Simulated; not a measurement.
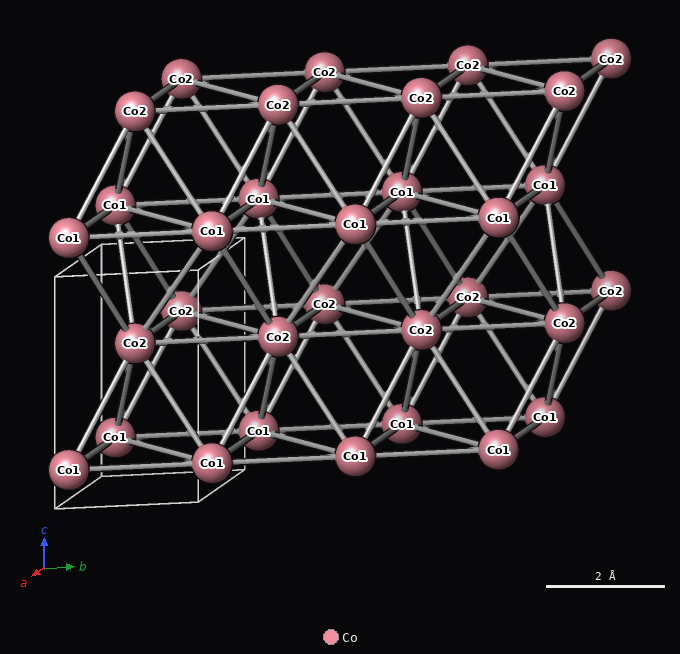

Fig. 1: The structure as given in the input (ball-and-stick view of the cell of the calculation, repeated 2 × 4 × 2, seen slightly off an axis; atoms are numbered from 1 in the order of the input).

# Two runs on Co

System: Co (2 atoms in the cell).
Method of run 1: DFT r2SCAN, scalar-relativistic, plane waves, PAW, spin-polarised.

The structure derives from a Materials Project entry. Text and figures count atoms from 1; the logs count them from 0 in places.

### The input, run 1
```yaml
crystal:
  lattice:
    - [2.4873648738, 0.0, 0.0]
    - [-1.2436824369, 2.1541211692, 0.0]
    - [0.0, 0.0, 4.0632895034]
  atoms:
    - { symbol: Co, position: [0.7269714534, 0.33333333, 0.259861], spin: 1.93 }
    - { symbol: Co, position: [0.33333333, 0.66666667, 0.740139], spin: 1.93 }
magnetization:
  spin_polarized: true
basis:
  ecutwfc: 500
  fft_grid_basis: typed
kpoints:
  mp_grid: { grid: [15, 15, 8] }
hamiltonian:
  xc: r2scan
scf:
  occupations: { method: gaussian, width: 0.05 }
output:
  forces: true
  stress: true
  eigenvalues: true
  bader: true
  write_density: true
  volumetric_format: npy
  populations: true
```

Command:
```bash
dft run input.yaml --threads 2 --pin off --max-ram 4096MiB --backend cpu --events-out ev --progress --plain --runs-dir out
```

Hardware: 2 threads of AMD EPYC (Zen 5), 32 GiB of memory available, shared host.

### Output, shortened to warnings, some set-up lines, iterations and results (run 1)
```
Basis set: ecut = 500 eV, 549 PW (Γ), exchange–correlation on 80×80×120 points (64 copies of the dense FFT grid, shifted against one another)
Symmetry: 2 space group operations
k-points: 901 of 1800
Initial density: superposition of atomic densities (chi_scale 0.1, normalization cell)
[...]
SCF iter   1: F=—  HF=-10262.020402 eV  |F-HF|=—  |Δ(HF+E_count)|=         —  Δρ=1.08e-1 (↑1.29e-2 ↓1.08e-1)  dr2=1.84e0  dr2_τ=1.73e-2  dr2_m=4.74e-1  M=3.761 μB ∫|m|=3.974 …
SCF iter   2: F=—  HF=-10261.699194 eV  |F-HF|=—  |Δ(HF+E_count)|=   3.21e-1  Δρ=2.68e-2 (↑9.75e-3 ↓2.68e-2)  dr2=1.49e-1  dr2_τ=1.63e-2  dr2_m=4.18e-2  M=3.724 μB ∫|m|=4.161 …
SCF iter   3: F=—  HF=-10262.292364 eV  |F-HF|=—  |Δ(HF+E_count)|=         —  Δρ=1.10e-2 (↑1.10e-2 ↓6.74e-3)  dr2=1.52e-2  dr2_τ=7.79e-4  dr2_m=4.92e-3  M=3.742 μB ∫|m|=4.296 …
SCF iter   4: F=—  HF=-10262.580965 eV  |F-HF|=—  |Δ(HF+E_count)|=   2.89e-1  Δρ=7.74e-3 (↑5.98e-3 ↓7.74e-3)  dr2=1.25e-2  dr2_τ=4.22e-4  dr2_m=3.08e-4  M=3.710 μB ∫|m|=4.289 …
SCF iter   5: F=—  HF=-10262.735439 eV  |F-HF|=—  |Δ(HF+E_count)|=   1.54e-1  Δρ=7.08e-3 (↑4.37e-3 ↓7.08e-3)  dr2=9.93e-3  dr2_τ=3.25e-4  dr2_m=5.39e-4  M=3.683 μB ∫|m|=4.277 …
[... 8 lines ...]
SCF iter  14: F=—  HF=-10263.022424 eV  |F-HF|=—  |Δ(HF+E_count)|=   1.12e-5  Δρ=2.05e-5 (↑1.79e-5 ↓2.05e-5)  dr2=5.18e-8  dr2_τ=5.51e-9  dr2_m=6.22e-9  M=3.562 μB ∫|m|=4.184 …
SCF iter  15: F=—  HF=-10263.022424 eV  |F-HF|=—  |Δ(HF+E_count)|=   9.56e-7  Δρ=1.44e-5 (↑1.05e-5 ↓1.44e-5)  dr2=1.34e-8  dr2_τ=9.79e-10  dr2_m=1.40e-8  M=3.562 μB …
SCF iter  16: F=—  HF=-10263.022425 eV  |F-HF|=—  |Δ(HF+E_count)|=   2.16e-7  Δρ=5.21e-6 (↑3.57e-6 ↓5.21e-6)  dr2=2.28e-9  dr2_τ=6.28e-11  dr2_m=6.92e-10  M=3.562 μB …
SCF iter  17: F=-10263.022425 eV  HF=-10263.022425 eV  |F-HF|=5.38e-9  |Δ(HF+E_count)|=   5.64e-8  Δρ=3.36e-6 (↑2.36e-6 ↓3.36e-6)  dr2=1.39e-9  dr2_τ=3.85e-11  dr2_m=7.30e-11 …
SCF 1 converged in 17 iterations: F = -10263.022425 eV  dr2 = 1.39e-9
this state was not tested for a lower state beside it, because the mixer in use, unlike msr1, does not test its closes by its own steps (another_mixer; see scf.mixing.algorithm and scf.lower_state_search)
SCF converged after 17 iterations
Magnetization: 3.5624 μB (18.7812 up, 15.2188 down)
Absolute magnetization: 4.1883 μB (∫|ρ↑−ρ↓|, with the PAW one-centre terms)
Spin contamination: 0.1402 ħ² per cell (⟨S²⟩ above its minimum at these occupations)
Per-site moments (μB) at R_I (Å): [(1.928720396663843, 0.9691651187800107), (1.9287203966638427, 0.9691651187800107)]
Free energy (F): -10263.022425 eV
Harris-Foulkes:  -10263.022425 eV  (|F-HF|=5.38e-9)
Internal energy: -10263.020711 eV  (E = F + TS)
E sigma→0 (E₀):  -10263.021568 eV
Entropy (-TS):   -0.001714 eV (-0.857 meV/atom)
Fermi energy:    18.741996 eV
--- Per-component energies (eV) ---
  E_band       = -541.152667
  E_kinetic    = 907.841334
  E_local      = -5693.339642  (includes V_loc(G=0)·N_el)
  E_nonlocal   = 912.252465
  E_hartree    = 2388.440660
  E_xc         = -315.233600
  E_vxc        = -459.818982  (∫ρ·V_xc dr)
  E_paw        = -3047.480077  (= ΣΔE_a)
  E_vpaw       = -1014.400808  (= ΣTr[D̂ρ^β])
  E_aug_tail   = 0.000072  (compensation charges beyond the density's cutoff)
  E_vtau       = 29.433332  (kinetic-family band-sum trace: ∫τ·v_τ [+ j·A + Jᵃ·Aᵃ] dr)
  E_ewald      = -5414.911511
  E_core_change = -0.590412  (= ΣΔE_core)
  E_smearing   = -0.001714  (= −TS)
  E_closure    = 0.000000  (closes the sum)
  Σ components = -10263.022425   (vs F -10263.022425, Δ=0.00e0)
--- Forces (eV/Å), atoms counted from 1 ---
  atom   1  Co    -0.33765767    -0.04147745    -0.27390998
  atom   2  Co     0.33765767     0.04147745     0.27390998
  max |Σ_I F_I| component: 0.00e0 eV/Å
--- Stress (GPa, compression-positive) ---
       -3.614937       2.385227       2.683769
        2.384869      -2.656449       0.375981
        2.683616       0.375782      -2.857504
  P = ⅓ Tr σ = -3.0430 GPa (-30.430 kbar)
--- Löwdin populations: 2 sites ---
  site symbol       q [e]    m [muB]
     0     Co     16.7575     1.8926
     1     Co     16.7575     1.8926
  spilling = 0.014264 (of n_electrons = 34.000000)
--- Bader charges: 2 sites ---
  site symbol  charge [e]  shift [e]    m [muB]
     0     Co      0.0000     0.0000     1.7812
     1     Co      0.0000     0.0000     1.7812
  estimated error of the sums over rays = 9.2e-5 e
```

The input of run 2 differs as follows (lines with − go, lines with + come):
```diff
-    - { symbol: Co, position: [0.7269714534, 0.33333333, 0.259861], spin: 1.93 }
-    - { symbol: Co, position: [0.33333333, 0.66666667, 0.740139], spin: 1.93 }
+    - { symbol: Co, position: [0.66666667, 0.33333333, 0.259861], spin: 3.0 }
+    - { symbol: Co, position: [0.33333333, 0.66666667, 0.740139], spin: 3.0 }
+  elf: true
```

What does this change do to the results?

With the same functional and potentials, run 2 lies 12.8 meV per atom lower. The pressure goes from −3.04 to −3.45 GPa. The largest force goes from 0.437 to 0.171 eV/Å. The SCF takes 19 iterations against 17. The irreducible k-points go from 901 to 192. On the same kind of shared host run 2 took about 0.26 times as long.

### Output, shortened to warnings, some set-up lines, iterations and results (run 2)
```
Basis set: ecut = 500 eV, 549 PW (Γ), exchange–correlation on 80×80×120 points (64 copies of the dense FFT grid, shifted against one another)
Symmetry: 12 space group operations
k-points: 192 of 1800
Initial density: superposition of atomic densities (chi_scale 0.1, normalization cell)
[...]
SCF iter   1: F=—  HF=-10261.538816 eV  |F-HF|=—  |Δ(HF+E_count)|=         —  Δρ=9.20e-2 (↑9.20e-2 ↓5.36e-2)  dr2=2.19e0  dr2_τ=2.82e-2  dr2_m=3.16e-1  M=4.585 μB ∫|m|=4.892 …
SCF iter   2: F=—  HF=-10261.392542 eV  |F-HF|=—  |Δ(HF+E_count)|=   1.46e-1  Δρ=2.00e-2 (↑2.00e-2 ↓1.79e-2)  dr2=2.23e-1  dr2_τ=1.72e-2  dr2_m=1.17e-2  M=4.272 μB ∫|m|=4.872 …
SCF iter   3: F=—  HF=-10262.300209 eV  |F-HF|=—  |Δ(HF+E_count)|=         —  Δρ=3.78e-2 (↑2.36e-2 ↓3.78e-2)  dr2=2.50e-2  dr2_τ=2.84e-3  dr2_m=1.80e-1  M=3.817 μB ∫|m|=4.510 …
SCF iter   4: F=—  HF=-10262.564133 eV  |F-HF|=—  |Δ(HF+E_count)|=   2.64e-1  Δρ=1.39e-2 (↑3.97e-3 ↓1.39e-2)  dr2=1.42e-2  dr2_τ=8.80e-4  dr2_m=1.08e-2  M=3.743 μB ∫|m|=4.422 …
SCF iter   5: F=—  HF=-10262.802397 eV  |F-HF|=—  |Δ(HF+E_count)|=   2.38e-1  Δρ=8.45e-3 (↑3.37e-3 ↓8.45e-3)  dr2=1.29e-2  dr2_τ=2.22e-4  dr2_m=1.53e-3  M=3.694 μB ∫|m|=4.360 …
[... 10 lines ...]
SCF iter  16: F=—  HF=-10263.048062 eV  |F-HF|=—  |Δ(HF+E_count)|=   6.69e-7  Δρ=6.14e-6 (↑4.78e-6 ↓6.14e-6)  dr2=4.05e-9  dr2_τ=6.09e-10  dr2_m=6.07e-10  M=3.565 μB …
SCF iter  17: F=—  HF=-10263.048062 eV  |F-HF|=—  |Δ(HF+E_count)|=   1.56e-8  Δρ=5.85e-6 (↑3.01e-6 ↓5.85e-6)  dr2=2.39e-9  dr2_τ=2.73e-11  dr2_m=3.31e-9  M=3.565 μB …
SCF iter  18: F=—  HF=-10263.048062 eV  |F-HF|=—  |Δ(HF+E_count)|=   9.43e-8  Δρ=2.32e-6 (↑1.43e-6 ↓2.32e-6)  dr2=5.36e-10  dr2_τ=1.11e-11  dr2_m=3.95e-10  M=3.565 μB …
SCF iter  19: F=-10263.048062 eV  HF=-10263.048062 eV  |F-HF|=4.73e-10  |Δ(HF+E_count)|=   1.45e-8  Δρ=9.69e-7 (↑7.59e-7 ↓9.69e-7)  dr2=9.30e-11  dr2_τ=5.77e-12  …
SCF 1 converged in 19 iterations: F = -10263.048062 eV  dr2 = 9.30e-11
this state was not tested for a lower state beside it, because the mixer in use, unlike msr1, does not test its closes by its own steps (another_mixer; see scf.mixing.algorithm and scf.lower_state_search)
SCF converged after 19 iterations
Magnetization: 3.5649 μB (18.7824 up, 15.2176 down)
Absolute magnetization: 4.2039 μB (∫|ρ↑−ρ↓|, with the PAW one-centre terms)
Spin contamination: 0.1445 ħ² per cell (⟨S²⟩ above its minimum at these occupations)
Per-site moments (μB) at R_I (Å): [(1.9279930303172088, 0.9994691688402235), (1.9279930303172088, 0.9994691688402235)]
Free energy (F): -10263.048062 eV
Harris-Foulkes:  -10263.048062 eV  (|F-HF|=4.73e-10)
Internal energy: -10263.046523 eV  (E = F + TS)
E sigma→0 (E₀):  -10263.047293 eV
Entropy (-TS):   -0.001539 eV (-0.769 meV/atom)
Fermi energy:    18.733835 eV
--- Per-component energies (eV) ---
  E_band       = -541.348200
  E_kinetic    = 907.710939
  E_local      = -5690.339848  (includes V_loc(G=0)·N_el)
  E_nonlocal   = 912.002758
  E_hartree    = 2386.852181
  E_xc         = -315.239430
  E_vxc        = -459.820868  (∫ρ·V_xc dr)
  E_paw        = -3047.282436  (= ΣΔE_a)
  E_vpaw       = -1014.035107  (= ΣTr[D̂ρ^β])
  E_aug_tail   = 0.000072  (compensation charges beyond the density's cutoff)
  E_vtau       = 29.429602  (kinetic-family band-sum trace: ∫τ·v_τ [+ j·A + Jᵃ·Aᵃ] dr)
  E_ewald      = -5416.160346
  E_core_change = -0.590412  (= ΣΔE_core)
  E_smearing   = -0.001539  (= −TS)
  E_closure    = 0.000000  (closes the sum)
  Σ components = -10263.048062   (vs F -10263.048062, Δ=0.00e0)
--- Forces (eV/Å), atoms counted from 1 ---
  atom   1  Co    -0.00000000     0.00000000    -0.17074463
  atom   2  Co     0.00000000    -0.00000000     0.17074463
  max |Σ_I F_I| component: 5.55e-17 eV/Å
--- Stress (GPa, compression-positive) ---
       -3.439448       0.000000      -0.000000
        0.000000      -3.439448      -0.000000
       -0.000000      -0.000000      -3.465453
  P = ⅓ Tr σ = -3.4481 GPa (-34.481 kbar)
--- Löwdin populations: 2 sites ---
  site symbol       q [e]    m [muB]
     0     Co     16.7562     1.8965
     1     Co     16.7562     1.8965
  spilling = 0.014341 (of n_electrons = 34.000000)
--- Bader charges: 2 sites ---
  site symbol  charge [e]  shift [e]    m [muB]
     0     Co      0.0000     0.0000     1.7825
     1     Co      0.0000     0.0000     1.7825
  estimated error of the sums over rays = 1.2e-4 e
```

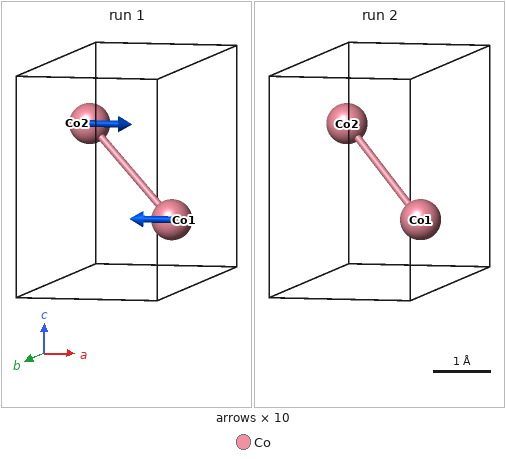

Fig. 2: The two input geometries at one scale (ball-and-stick view of the cell of the calculation, seen at an oblique angle). The blue arrows on the first give the shifts of the atoms relative to the cell, magnified 10 times. The largest moves, 0.075 Å, are those of Co1 and Co2. The lattice vectors keep their values. Among the contacts that change: Co1–Co2 2.503 → 2.423 Å.

### The two runs side by side

| quantity | run 1 | run 2 |
| --- | --- | --- |
| outcome | converged | converged |
| free energy per atom (eV) | −5131.5112 | −5131.5240 |
| energy per atom, smearing taken to zero (eV) | −5131.5108 | −5131.5236 |
| gap on the mesh (eV) | 0.00 | 0.00 |
| net moment of the cell (μB) | 3.56 | 3.56 |
| absolute moment of the cell (μB) | 4.19 | 4.20 |
| pressure (GPa) | −3.04 | −3.45 |
| largest force (eV/Å) | 0.437 | 0.171 |
| SCF iterations | 17 | 19 |
| irreducible k-points | 901 | 192 |
| plane waves at Γ | 549 | 549 |
| wall time (shared host) | 49 s | 13 s |

For both runs: Warnings: no lower state was ruled out.
